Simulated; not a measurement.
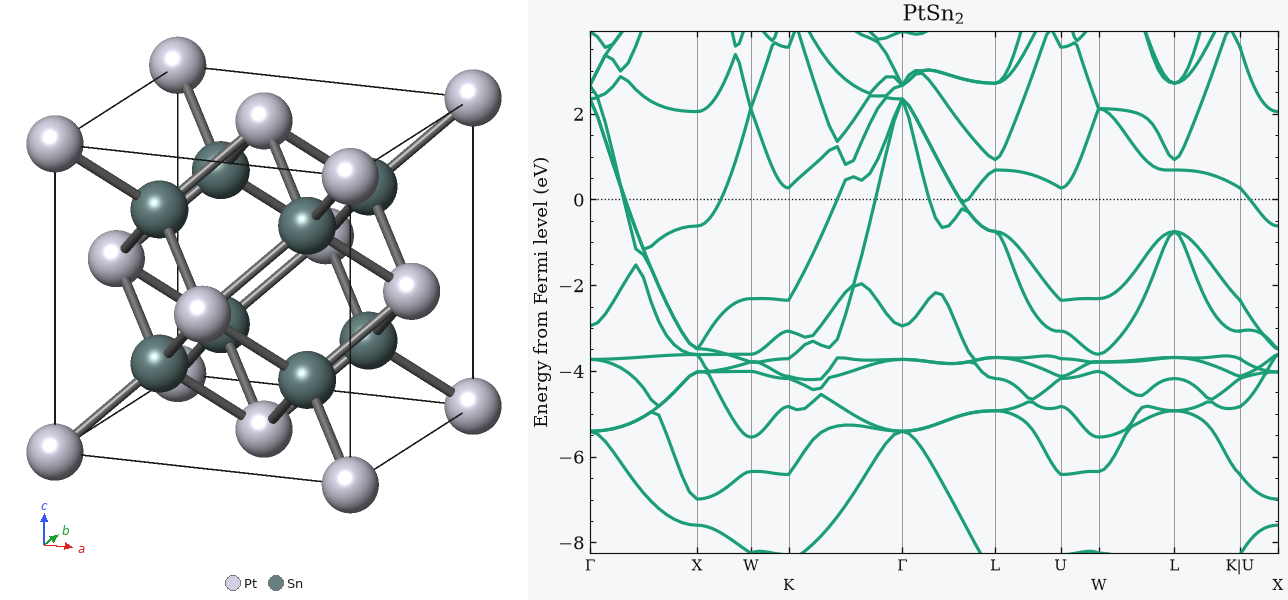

Band structure, beside the structure. Energies are counted from the Fermi level.

The material is fluorite-type PtSn₂, space group Fm-3m (No. 225), 3 atoms in the primitive cell; cubic a = 6.425 Å.

Level of theory: PBE, NC, no spin polarisation, no spin-orbit coupling, 7×7×7 k mesh, 1143 eV cutoff, Fermi-Dirac smearing of 0.05 eV.

**Is there a gap at the Fermi level?**

A metal: bands cross the Fermi level along this path.

**Which levels at Γ lie nearest to the Fermi level?**

At Γ the nearest levels lie 2.95 eV below and 2.34 eV above the Fermi level.

Spin-orbit coupling is left out, which matters for Pt and Sn. The cell is at 7 GPa in this functional. Bands are joined in order of energy, so crossings between the computed points show as kinks or gaps.

The PBE band structure behind this (3 atoms in its input) took 17 s of wall time on 2 threads of Arm Neoverse V2, with a peak memory of 0.8 GiB. The host was shared, so the time is rough. The program was a development build.
